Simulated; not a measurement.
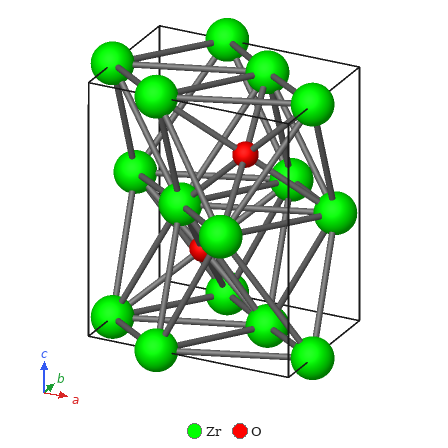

System: a slab cut from Zr₃O (slab content Zr₁₈O₆), space group P6_322 (No. 182). The picture shows the bulk cell.

Starting cell:
```xyz
8
Lattice="5.6503 0.0000 0.0000 -2.8252 4.8933 0.0000 0.0000 0.0000 5.2154" Properties=species:S:1:pos:R:3 pbc="T T T"
Zr    1.9177    0.0000    0.0000
Zr    0.9588    1.6608    2.6077
Zr   -0.9589    1.6608    0.0000
Zr    3.7326    0.0000    2.6077
Zr    1.8663    3.2325    0.0000
Zr   -1.8663    3.2325    2.6077
O     0.0000    3.2622    1.3038
O     2.8251    1.6311    3.9116
```

Input of one of the runs behind the figure:
```
crystal:
  lattice:
    - [5.2153518222, 0.0, 0.0]
    - [0.0, 5.6503126046, 0.0]
    - [0.0, 0.0, 28.0488380131]
  atoms:
    - { symbol: Zr, position: [0.0, 0.8393693575, 0.267390756] }
    - { symbol: Zr, position: [0.5, 0.1606306425, 0.267390756] }
    - { symbol: O, position: [0.75, 0.0, 0.325543067] }
    - { symbol: Zr, position: [0.0, 0.3303153212, 0.3265960932] }
    - { symbol: Zr, position: [0.5, 0.6696846788, 0.3265960932] }
    - { symbol: Zr, position: [0.5, 0.1696846788, 0.3826423517] }
    - { symbol: Zr, position: [0.0, 0.8303153212, 0.3826423517] }
    - { symbol: O, position: [0.25, 0.5, 0.383695378] }
    - { symbol: Zr, position: [0.0, 0.3393693575, 0.441847689] }
    - { symbol: Zr, position: [0.5, 0.6606306425, 0.441847689] }
    - { symbol: O, position: [0.75, 0.5, 0.5] }
    - { symbol: Zr, position: [0.0, 0.8303153212, 0.5010530263] }
    - { symbol: Zr, position: [0.5, 0.1696846788, 0.5010530263] }
    - { symbol: Zr, position: [0.5, 0.6696846788, 0.5570992847] }
    - { symbol: Zr, position: [0.0, 0.3303153212, 0.5570992847] }
    - { symbol: O, position: [0.25, 0.0, 0.558152311] }
    - { symbol: Zr, position: [0.0, 0.8393693575, 0.616304622] }
    - { symbol: Zr, position: [0.5, 0.1606306425, 0.616304622] }
    - { symbol: O, position: [0.75, 0.0, 0.674456933] }
    - { symbol: Zr, position: [0.0, 0.3303153212, 0.6755099593] }
    - { symbol: Zr, position: [0.5, 0.6696846788, 0.6755099593] }
    - { symbol: Zr, position: [0.5, 0.1696846788, 0.7315562178] }
    - { symbol: Zr, position: [0.0, 0.8303153212, 0.7315562178] }
    - { symbol: O, position: [0.25, 0.5, 0.732609244] }
basis:
  ecutwfc: 420
kpoints:
  mp_grid: { grid: [7, 6, 1] }
hamiltonian:
  xc: pbe
scf:
  occupations: { method: gaussian, width: 0.1 }
output:
  forces: true
  eigenvalues: true
  write_density: true
  write_potential: true
  elf: true
  volumetric_format: npy
relax:
  adjacent_minimum: "off"
  f_tol: 0.02
  max_steps: 60
efield:
  axis: 3
  dipole_correction: true
  ramp_width: 0.04
```

Launched with:
```bash
dft run input.yaml --threads 2 --pin off --max-ram 5120MiB --backend cpu --events-out ev --progress --plain --runs-dir out
```

Calculation: spacing and rumpling of the atomic planes of a slab cut from the relaxed bulk cell along the Miller plane (conventional indices), bottom to top, after all atoms relax, plane waves with PAW datasets, Γ-centred k mesh. Level: PBE, no spin polarisation.

| setting | value |
| --- | --- |
| space group in which the indices count | 182 |
| Miller index h | 1 |
| Miller index k | 0 |
| Miller index l | 0 |
| top plane | Zr2O |
| bottom plane | Zr |
| planes | 9 |
| surface cell | (1, 1) |
| slab thickness as cut | 13.05 Å |
| vacuum | 15 Å |
| surface area | 29.47 Å² |
| surface a | 5.215 Å |
| surface b | 5.65 Å |
| surface angle | 90 ° |
| slab atoms | 24 |
| wave cutoff | 420 eV |
| k mesh | 7×6×1 |
| occupations | Gaussian |
| smearing width | 0.1 eV |
| boundary | dipole corrected |

Describe the result: the spacing change of each pair of planes. The cases: 1–2; 2–3; 3–4; 4–5; 5–6; 6–7; 7–8; 8–9.

The least value, −0.166 Å, is that of 1–2, and the largest, 0.038 Å, that of 7–8. In rising order: 1–2 (−0.166), 8–9 (−0.154), 3–4 (−0.006), 5–6 (−0.005), 6–7 (0.001), 4–5 (0.005), 2–3 (0.031), 7–8 (0.038), in Å. The spacing to next, in Å, is 1.485 for 1–2, 1.623 for 2–3, 1.645 for 3–4, 1.656 for 4–5, 1.587 for 5–6, 1.652 for 6–7, 1.689 for 7–8 and 1.438 for 8–9. The content of the two planes is Zr2 and Zr2O for 1–2, Zr2O and Zr2O for 2–3, Zr2O and Zr2 for 3–4, Zr2 and Zr2O for 4–5, Zr2O and Zr2O for 5–6, Zr2O and Zr2 for 6–7, Zr2 and Zr2O for 7–8 and Zr2O and Zr2O for 8–9.

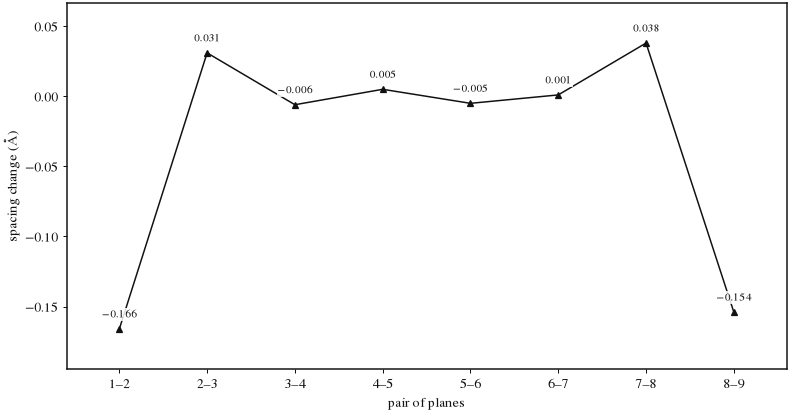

Limits of the calculation: k mesh lowers the symmetry; xc potential rough in thin density.

Wall time of the runs: PBE single point (2 runs, 8 to 24 atoms), 52 s to 2.1 min each; PBE cell relaxation (8 atoms), 3.7 min; PBE relaxation (24 atoms), 10 min. They ran on 2 threads of various AMD EPYC and Intel Xeon processors. This isn't a like-for-like benchmark. The hosts were shared with other jobs. The program was a development build.
